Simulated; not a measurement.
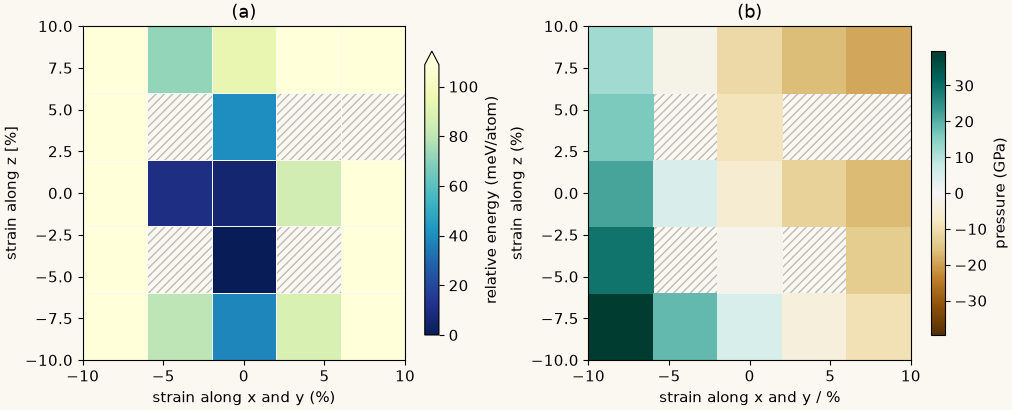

BaScO2F (P4/mmm, No. 123; 5 atoms in the cell). 
- The cell is strained homogeneously, by one strain along x and y and another along z, with fractional coordinates fixed (x along [1 0 0], z along [0 0 1] of the conventional cell).
- Coordinates scanned: (1) strain along x and y; (2) strain along z.
- The grid has 5 × 5 points. At 5 points there is no value.
- Points are written as (first, second).
- Energies: meV/atom, counted from the lowest grid point.
- The reference cell is the one listed in the database, not relaxed at this level.
- These are results of an electronic-structure code, DFT PBEsol, scalar-relativistic, plane waves, PAW, not measurements. Settings: cutoff 420 eV, k-mesh 6×6×6, gaussian smearing 0.05 eV, no spin polarisation.

Panel (a) is the energy; panel (b) is the computed pressure, in GPa.

The picture shows one coloured cell a grid point, one colour for all values above the top of the scale, hatched blanks where no value was computed.

How does the pressure vary over the map, and what is it at the lowest grid point?

Answer. It runs from −19.2 GPa at (8 %, 8 %) to 39.6 GPa at (−8 %, −8 %). At the lowest grid point, (0 %, −4 %), it is −1.4 GPa.

```csv
"strain along z ↓, strain along x and y →",−8,−4,0,4,8
8,12.2,−2.1,−11.0,−16.2,−19.2
4,16.3,–,−8.9,–,–
0,21.8,4.9,−5.9,−12.5,−16.4
−4,29.3,–,−1.4,–,−13.7
−8,39.6,18.7,5.0,−3.9,−9.5
```
